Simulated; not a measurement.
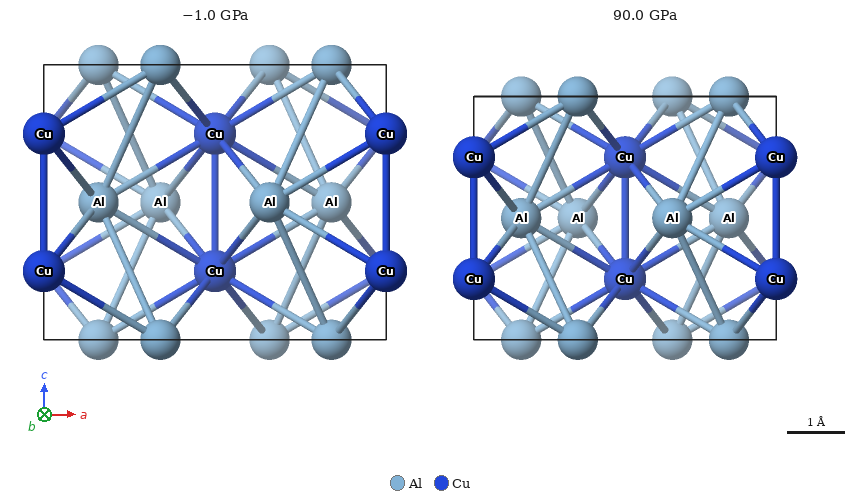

Crystalline Al₂Cu (set up in I4/mcm), relaxed (cell and atoms) at several target pressures. The picture shows the first and the last member. The picture is a ball-and-stick view of the conventional cell (2 times the calculation's cell), seen along the b axis. Lengths and directions refer to the drawn axes.

Computed with an electronic-structure code: DFT r2SCAN, scalar-relativistic, plane waves, PAW. Set-up: plane-wave cutoff 500 eV; k-point mesh 10 × 10 × 10; occupations gaussian; smearing width 0.1 eV; no spin polarisation; cell and atoms relaxed; force threshold 0.008 eV/Å.

| pressure (GPa) | volume (Å³/atom) | a (Å) | c (Å) |
| --- | --- | --- | --- |
| −1.0 | 14.531 | 6.010 | 4.828 |
| 0.0 | 14.392 | 5.991 | 4.812 |
| 1.0 | ? | ? | ? |
| 4.0 | 13.931 | 5.926 | 4.760 |
| 12.0 | 13.206 | 5.825 | 4.671 |
| 25.0 | 12.327 | 5.693 | 4.564 |
| 50.0 | 11.190 | 5.511 | 4.421 |
| 90.0 | 10.036 | 5.309 | 4.273 |

**Fill in the missing row.**

Murnaghan's form V = V₀(1 + B′P/B₀)^(−1/B′), with V₀ = 14.392 Å³ from the row at zero pressure, fits the other rows with B₀ = 119 GPa and B′ = 3.72 (largest miss 0.016 Å³). At 1.0 GPa it gives 14.392 × (1 + 3.72 × 1.0/119)^(−1/3.72) = 14.273 Å³ per atom. The calculation gives 14.269 Å³/atom (a = 5.974 Å, c = 4.798 Å). The estimate is 0.004 Å³/atom too high. From the first member to the last: Al–Al 2.711 → 2.349 Å, Al–Al 2.862 → 2.557 Å, Al–Cu 2.562 → 2.271 Å.

The whole series:

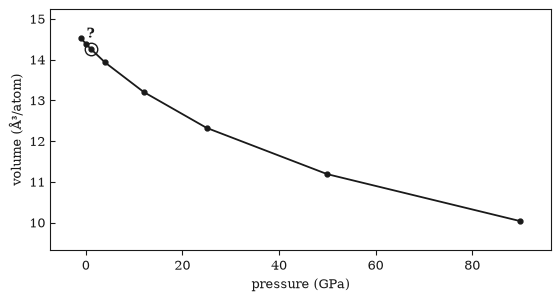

Whether another phase lies lower wasn't checked.

Cost: 8 of the runs behind this (inputs of 6 atoms) needed 2.1 to 5.5 min of wall time each (median 2.8 min), on one thread of Arm Neoverse V1 or Intel Xeon at 2.5 GHz (Skylake/Cascade Lake). Among them: r2SCAN cell relaxation, 5.5 min. Launch command: `dft run input.yaml --threads 1 --pin off --max-ram 2560MiB --backend cpu --events-out ev --progress --plain --runs-dir out`. The hosts were shared, and the program was a development build.
